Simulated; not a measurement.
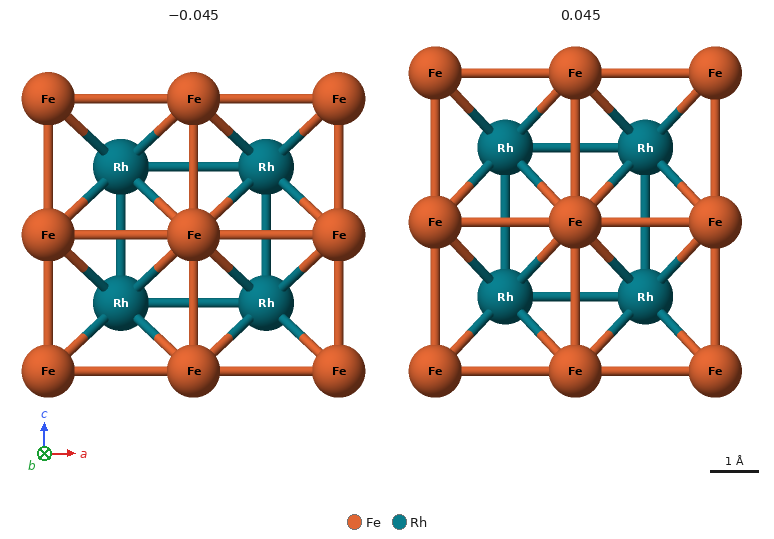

A crystal of FeRh (set up in Pm-3m), under uniaxial strain along c (a, b relaxed, atoms fixed by symmetry), with energies (extrapolated to zero smearing) counted from the relaxed crystal, which is the row at zero. The picture shows the first and the last member. Style: ball-and-stick. Shown: the cell of the calculation, repeated 2 × 1 × 2 with one cell outlined, along the b axis.

Computed with an electronic-structure code: DFT PBE, scalar-relativistic, plane waves, PAW. Settings: plane-wave cutoff 420 eV; k-point mesh 14 × 14 × 14; occupations gaussian; smearing width 0.1 eV; collinear spin; force threshold 0.008 eV/Å.

| strain | energy (meV/atom) | a (Å) | c (Å) |
| --- | --- | --- | --- |
| −0.045 | 11.90 | 3.064 | 2.873 |
| −0.03 | 5.20 | 3.045 | 2.918 |
| −0.015 | 1.25 | 3.026 | 2.963 |
| 0.0 | 0.00 | 3.008 | 3.008 |
| 0.015 | 1.20 | 2.991 | 3.053 |
| 0.03 | ? | ? | ? |
| 0.045 | 8.88 | 2.954 | 3.144 |

One row is withheld. What does the calculation give there?

A parabola through three neighbouring rows (0.0, 0.015, 0.045) gives, with Lagrange weights, (−0.3333)(0.00) + (1.0000)(1.20) + (0.3333)(8.88) = 4.16 meV/atom. The calculation gives 4.45 meV/atom (a = 2.973 Å, c = 3.099 Å). The estimate is 0.29 meV/atom too low. From the first member to the last: Rh–Rh 2.873 → 3.144 Å, Fe–Fe 2.873 → 3.144 Å, Fe–Fe 3.064 → 2.954 Å.

The whole series:

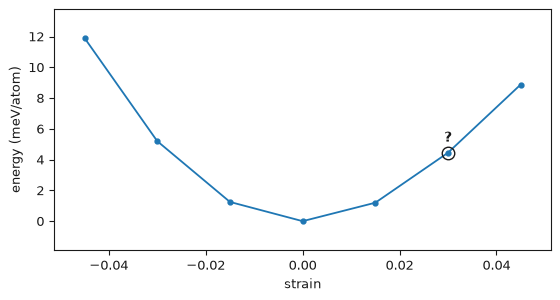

The cells carry a magnetic moment (4.2 to 4.2 μB per cell in all, first to last member); only the order that this cell allows was tried.

Wall times with 2 atoms in the input, where recorded: PBE single point, 15 s; PBE cell relaxation (6 runs), 2 min each. They ran on one thread (processor not recorded). Each time covers all that its run computed. The program was a development build.
